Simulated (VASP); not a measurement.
Input of the run:

POSCAR:
```
CdTe                                    
1.0
    0.0000000000      3.3125746643      3.3125746643
    3.3125746643     -0.0000000000      3.3125746643
    3.3125746643      3.3125746643      0.0000000000
  Cd              Te            
     1     1
Direct
     1.0000000000000000    1.0000000000000000    0.0000000000000000
     0.2500000000000000    0.2500000000000000    0.2500000000000000
```

INCAR.step1:
```
SYSTEM = CdTe
PREC = Accurate ; ENCUT = 520
EDIFF = 1E-5 ; ISMEAR = 0
SIGMA = 0.02 ; LREAL = .False.
LASPH = .True. ; NELM = 80
ALGO = Normal ; ISIF = 2
LWAVE = .True. ; LCHARG = .False.
NBANDS = 16 ; GGA = PE
```

INCAR.step2:
```
SYSTEM = CdTe
PREC = Accurate ; ENCUT = 520
EDIFF = 1E-7 ; ISMEAR = 0
SIGMA = 0.02 ; LREAL = .False.
LASPH = .True. ; NELM = 80
ALGO = Normal ; ISIF = 2
LWAVE = .False. ; LCHARG = .False.
METAGGA = MBJ ; NBANDS = 16
ISTART = 1
```

KPOINTS:
```
regular mesh
0
Gamma
  8 8 8
  0 0 0
```

KPOINTS_OPT:
```
path GXWKGLUWLK,UX
20
line-mode
reciprocal
 0.0000000000  0.0000000000  0.0000000000  G
 0.5000000000  0.0000000000  0.5000000000  X

 0.5000000000  0.0000000000  0.5000000000  X
 0.5000000000  0.2500000000  0.7500000000  W

 0.5000000000  0.2500000000  0.7500000000  W
 0.3750000000  0.3750000000  0.7500000000  K

 0.3750000000  0.3750000000  0.7500000000  K
 0.0000000000  0.0000000000  0.0000000000  G

 0.0000000000  0.0000000000  0.0000000000  G
 0.5000000000  0.5000000000  0.5000000000  L

 0.5000000000  0.5000000000  0.5000000000  L
 0.6250000000  0.2500000000  0.6250000000  U

 0.6250000000  0.2500000000  0.6250000000  U
 0.5000000000  0.2500000000  0.7500000000  W

 0.5000000000  0.2500000000  0.7500000000  W
 0.5000000000  0.5000000000  0.5000000000  L

 0.5000000000  0.5000000000  0.5000000000  L
 0.3750000000  0.3750000000  0.7500000000  K

 0.6250000000  0.2500000000  0.6250000000  U
 0.5000000000  0.0000000000  0.5000000000  X
```

System: zincblende CdTe, space group F-43m, 2 atoms in the primitive cell.

VASP 6.6.1; TB-mBJ, VASP PAW PBE potentials, release 64 (Cd, Te), no spin polarisation, no spin-orbit coupling, 8×8×8 k mesh, 520 eV cutoff, Gaussian smearing of 0.02 eV.

What does the calculation give for the electronic structure? The path is Γ–X–W–K–Γ–L–U–W–L–K|U–X.

The material is gapped. The gap along this path is 1.63 eV and direct: both edges lie at Γ. Three bands meet at the valence-band top at Γ: it is triply degenerate (spin aside). The top valence band spans 1.7 eV and the lowest conduction band 2.9 eV. The direct gaps are 4.80 eV at X, 4.83 eV at K and 1.63 eV at Γ.

The PAW data sets were made with another functional. Spin-orbit coupling is left out, which matters for Te. This is a model potential built to give gaps, with no total energy. The cell was derived from a database entry in an earlier step, so it needn't be the measured one.

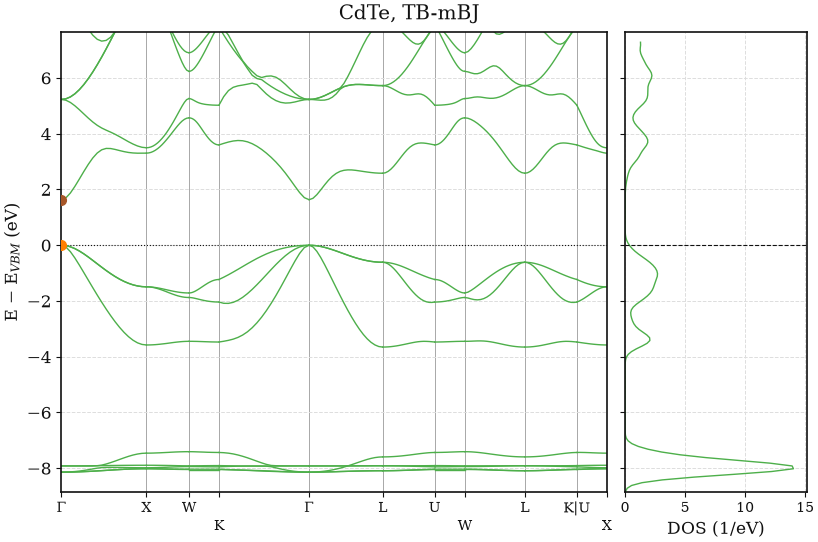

Band structure and density of states. Energies are counted from the top of the valence band. The DOS curve is built from the levels of the k mesh with Gaussians 0.55 eV wide, which also blur the band edges; ripples of that width can come from the mesh.

The TB-mBJ band structure behind this (2 atoms in its input) took 3.5 min of wall time on one MPI rank of Intel Xeon Platinum 8488C (Sapphire Rapids). Command: `mpirun -np 1 vasp_std > vasp.out`. The host was shared, so the time is rough.
